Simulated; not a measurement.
# Calculations on AlRu

Part 1: Vibrations

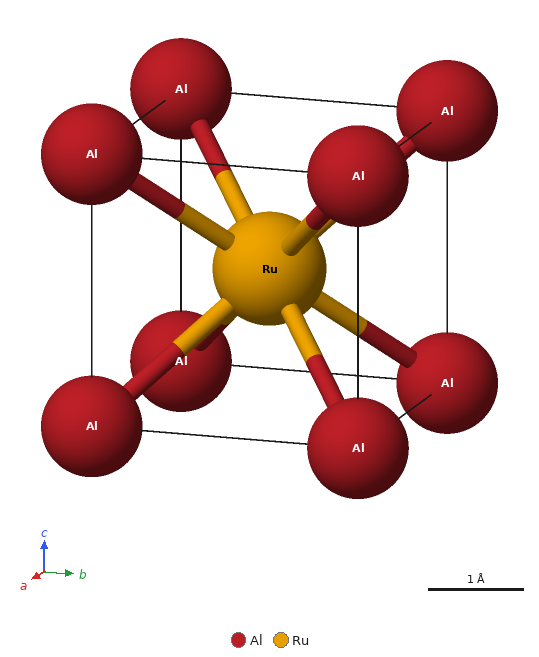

Normal modes of solid AlRu, space group Pm-3m (No. 221), at the zone centre. A ball-and-stick model of the cell of the calculation, seen slightly off an axis.

The calculation used an electronic-structure code, DFT LDA, scalar-relativistic, plane waves, PAW. Settings: plane-wave cutoff 420 eV; k-point mesh 14 × 14 × 14; occupations fermi dirac; smearing width 0.15 eV; no spin polarisation.

The frequencies depend somewhat on the k-mesh and the smearing.

### List the optical modes.

The calculation's cell holds 2 atoms, so there are 3 optical modes, in 1 level. The optical modes span T₁u. No level is unstable.

```
level  symmetry  frequency (cm⁻¹)         activity
    1       T₁u               324  infrared-active
```

In this calculation the crystal has no gap, so free carriers would screen its infrared response.

The modes drawn as arrows (one member of each degenerate set):

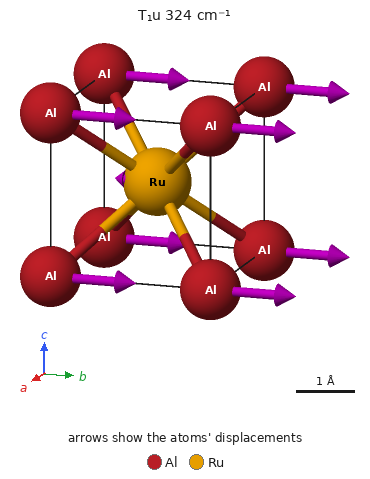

Part 2: Vibrations

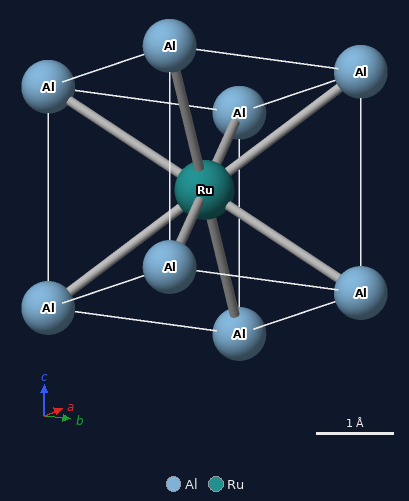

Phonons of solid AlRu at 1.02 times its rest volume, space group Pm-3m (No. 221), at the zone centre. A ball-and-stick model of the cell of the calculation, seen from a free direction.

Theory: DFT LDA, scalar-relativistic, plane waves, PAW. Set-up: plane-wave cutoff 420 eV; k-point mesh 14 × 14 × 14; occupations fermi dirac; smearing width 0.15 eV; no spin polarisation.

The frequencies depend somewhat on the k-mesh and the smearing.

List the optical modes.

The calculation's cell holds 2 atoms, so there are 3 optical modes, in 1 level. The optical modes span T₁u. No level is unstable.

```tsv
level	symmetry	frequency (cm⁻¹)	activity
1	T₁u	311	infrared-active
```

In this calculation the crystal has no gap, so free carriers would screen its infrared response.

The modes drawn as arrows (one member of each degenerate set):

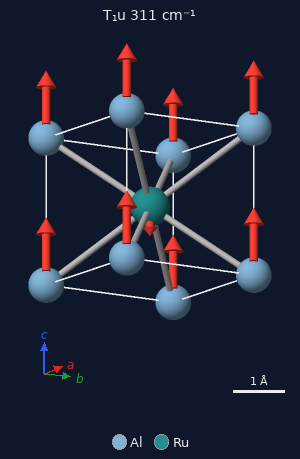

Part 3: One mode

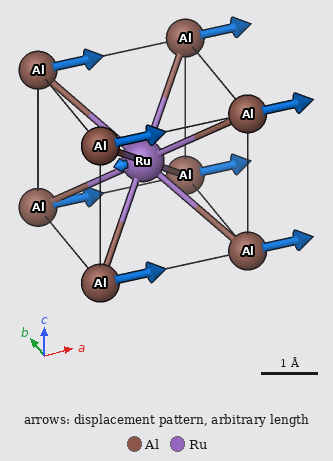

One vibrational mode of crystalline AlRu relaxed at 18 GPa at the zone centre. The blue arrows give the relative displacements of the atoms. The picture is a ball-and-stick view of the cell of the calculation, seen from a free direction.

Theory: DFT LDA, scalar-relativistic, plane waves, PAW.

Input
```yaml
crystal:
  lattice:
    - [2.8899003266, 0.0, 0.0]
    - [0.0, 2.8899003266, 0.0]
    - [0.0, 0.0, 2.8899003266]
  atoms:
    - { symbol: Al, position: [0.0, 0.0, 0.0] }
    - { symbol: Ru, position: [0.5, 0.5, 0.5] }
basis:
  ecutwfc: 420
kpoints:
  mp_grid: { grid: [14, 14, 14] }
hamiltonian:
  xc: lda
scf:
  occupations: { method: fermi_dirac, width: 0.15 }
output:
  eigenvalues: true
phonons:
  method: dfpt
  eigenvectors: true
```

Run as
```bash
dft run input.yaml --threads 1 --pin off --max-ram 3072MiB --backend cpu --events-out ev --progress --plain --runs-dir out
```

The frequencies depend somewhat on the k-mesh and the smearing.

Question: Describe the mode and give its frequency.

Answer: This is the T₁u mode (triply degenerate; one member of the set is drawn) at 45.6 meV, the only optical level, infrared-active by symmetry. The Al sublattice moves against the Ru sublattice, along a; the kinetic energy is shared as Al 79 %, Ru 21 %. In this calculation the crystal has no gap, so free carriers would screen its infrared response.

Part 4: One mode

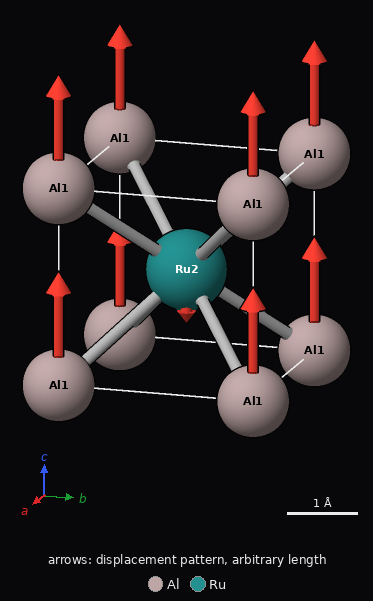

One vibrational mode of crystalline AlRu relaxed at 7 GPa at the zone centre. The red arrows are the displacements of the atoms (eigenvector over the root of the mass), of arbitrary overall length and sign. The picture is a ball-and-stick view of the cell of the calculation, seen slightly off an axis.

The calculation used DFT LDA, scalar-relativistic, plane waves, PAW.

Input file:
```yaml
crystal:
  lattice:
    - [2.9276575817, 0.0, 0.0]
    - [0.0, 2.9276575817, 0.0]
    - [0.0, 0.0, 2.9276575817]
  atoms:
    - { symbol: Al, position: [0.0, 0.0, 0.0] }
    - { symbol: Ru, position: [0.5, 0.5, 0.5] }
basis:
  ecutwfc: 420
kpoints:
  mp_grid: { grid: [14, 14, 14] }
hamiltonian:
  xc: lda
scf:
  occupations: { method: fermi_dirac, width: 0.15 }
output:
  eigenvalues: true
phonons:
  method: dfpt
  eigenvectors: true
```

Command:
```bash
dft run input.yaml --threads 1 --pin off --max-ram 3072MiB --backend cpu --events-out ev --progress --plain --runs-dir out
```

The frequencies depend somewhat on the k-mesh and the smearing.

**Give the symmetry, activity and frequency of this mode.**

This is the T₁u mode (triply degenerate; one member of the set is drawn) at 342 cm⁻¹, the only optical level, infrared-active by symmetry. The Al sublattice moves against the Ru sublattice, along c; the kinetic energy is shared as Al 79 %, Ru 21 %. In this calculation the crystal has no gap, so free carriers would screen its infrared response.

Part 5: Softest mode

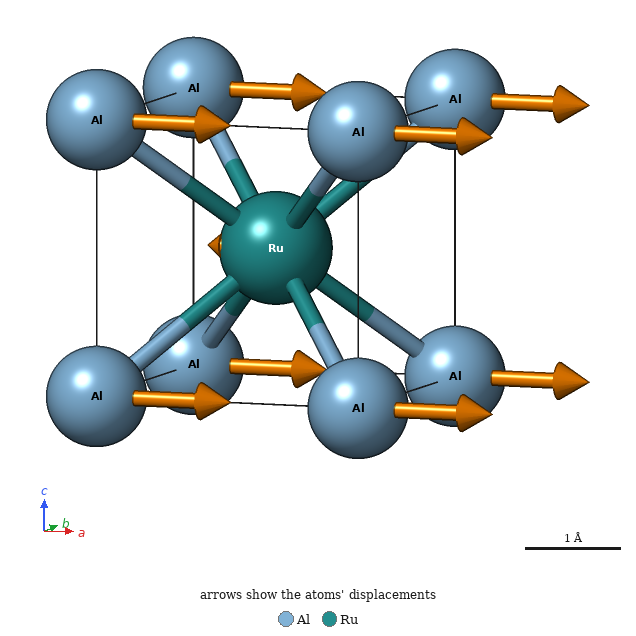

The lowest optical mode of solid AlRu at 0.98 times its rest volume, space group Pm-3m (No. 221), at the zone centre. The orange arrows give the relative displacements of the atoms. The picture is a ball-and-stick view of the cell of the calculation, seen slightly off an axis.

Computed with DFT LDA, scalar-relativistic, plane waves, PAW.

Input
```yaml
crystal:
  lattice:
    - [2.9358193035, 0.0, 0.0]
    - [0.0, 2.9358193035, 0.0]
    - [0.0, 0.0, 2.9358193035]
  atoms:
    - { symbol: Al, position: [0.0, 0.0, 0.0] }
    - { symbol: Ru, position: [0.5, 0.5, 0.5] }
basis:
  ecutwfc: 420
kpoints:
  mp_grid: { grid: [14, 14, 14] }
hamiltonian:
  xc: lda
scf:
  occupations: { method: fermi_dirac, width: 0.15 }
output:
  eigenvalues: true
phonons:
  method: dfpt
  eigenvectors: true
```

Run as
```bash
dft run input.yaml --threads 1 --pin off --max-ram 3072MiB --backend cpu --events-out ev --progress --plain --runs-dir out
```

The frequencies depend somewhat on the k-mesh and the smearing.

Is this crystal at a minimum with respect to the drawn distortion?

Answer. Yes: this softest mode has a real frequency, and so have all others here. That speaks for this wave vector alone: the rest of the zone isn't judged here. This is the T₁u mode (triply degenerate; one member of the set is drawn) at 41.7 meV, the only optical level, infrared-active by symmetry. The Al sublattice moves against the Ru sublattice, along a; the kinetic energy is shared as Al 79 %, Ru 21 %. In this calculation the crystal has no gap, so free carriers would screen its infrared response.

Timing: 5 timed runs behind this (LDA phonon) took 61 to 69 s of wall time each (median 64 s), on one thread of Intel Xeon at 2.5 GHz (Skylake/Cascade Lake). The hosts were shared, so the times are rough. The program was a development build.
